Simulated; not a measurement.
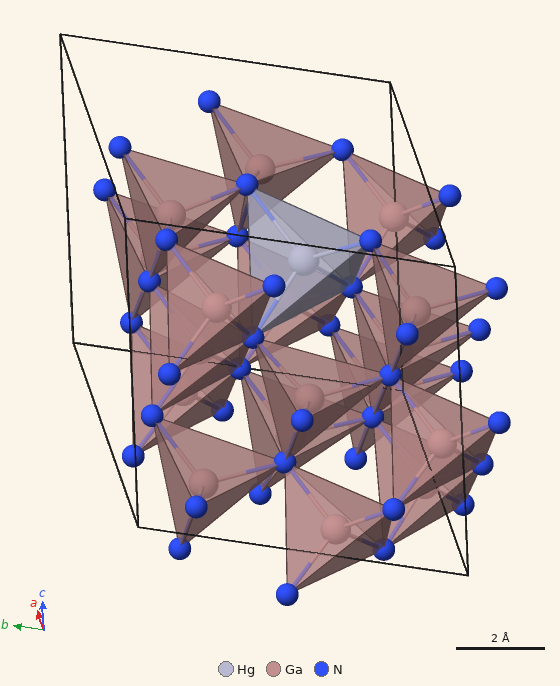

Polyhedral drawing of the structure, looking from a general direction. The wireframe shows the simulation cell. A few atoms beyond the faces are included. Cell: a = 7.653 Å, b = 7.653 Å, c = 7.653 Å, α = 78.22°, β = 78.22°, γ = 78.22°.

The compound is Ga₁₇HgN₁₈. It is rhombohedral (trigonal R), space group R3m (No. 160). Atoms per cell: 36 (17 Ga, 1 Hg, 18 N). The polyhedra are GaN4 tetrahedra and HgN4 tetrahedra; they share corners. The coordination shell of Hg holds four N in a tetrahedral arrangement at about 2.2 Å. Ga is coordinated by four N in a tetrahedral arrangement at about 1.9 to 2.0 Å. The numbers of neighbours within bonding distance are N 4. The bonds build a three-dimensional framework.

Its origin is a structure listed in the Materials Project, repeated into a supercell with a point defect put in. The atoms were relaxed in a fixed cell with DFT PBE, scalar-relativistic, plane waves, PAW.

Timing: the PBE relaxation behind this (36 atoms in its input) needed 58 s of wall time on 8 threads of Arm Neoverse V2, with a peak memory of 1.9 GiB. The host was shared with other jobs. The program was a development build.
